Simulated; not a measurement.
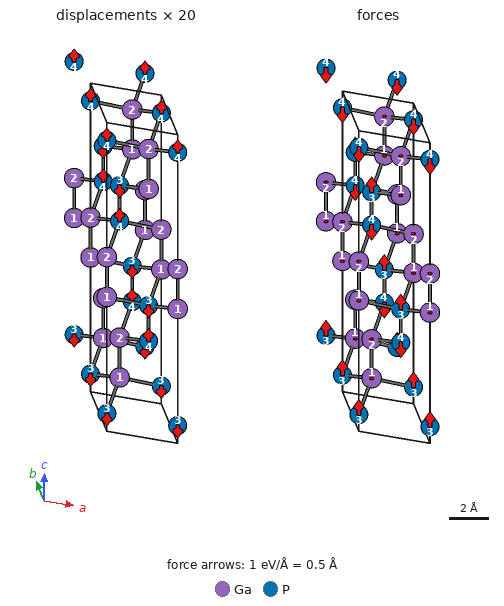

Left: a symmetric starting cell of GaP, with red arrows for the displacements applied to it (without the part that the change of the cell carries along). Right: the displaced structure with the computed forces. Besides, the cell is strained by −2.6 % along c and +0.4 % across it (volume −1.9 %). Style: ball-and-stick. Shown: the conventional cell (3 times the calculation's cell), repeated 1 × 2 × 1 with one cell outlined, from a free direction. Lengths and directions refer to the drawn axes.

The calculation used DFT PBE, scalar-relativistic, plane waves, PAW. (plane-wave cutoff 420 eV; k-point mesh 9 × 9 × 9; occupations gaussian; smearing width 0.02 eV; no spin polarisation)

**How do the forces relate to the distortion?**

The P atoms are displaced by 0.04 Å relative to the cell: P4 0.04 Å along +c. No relaxation follows. The starting cell wasn't computed here and needn't be at equilibrium, so the pressure needn't be due to the change alone. The pressure is 2.8 GPa (not all of it need come from the change, since the unchanged cell can be under pressure at this level too). The principal stresses (compression positive) are 10.4 GPa along c and −1.0 GPa across it. The largest forces, 2 eV/Å, act on P3 and P4; on P3 it points along +c. The forces point straight back along the displacements (cosine −0.99). Among the bonded contacts that change: P–P 2.214 → 2.074 Å, Ga–Ga 2.494 → 2.432 Å, Ga–P 2.403 → 2.417 Å. The space group stays R-3m (No. 166).

Run time: the PBE single point behind this (4 atoms in its input) needed 5 s (wall time) on one thread (processor not recorded). Command: `dft run input.yaml --threads 1 --pin off --max-ram 1331MiB --backend cpu --events-out ev --progress --plain --runs-dir out`. The program was a development build.
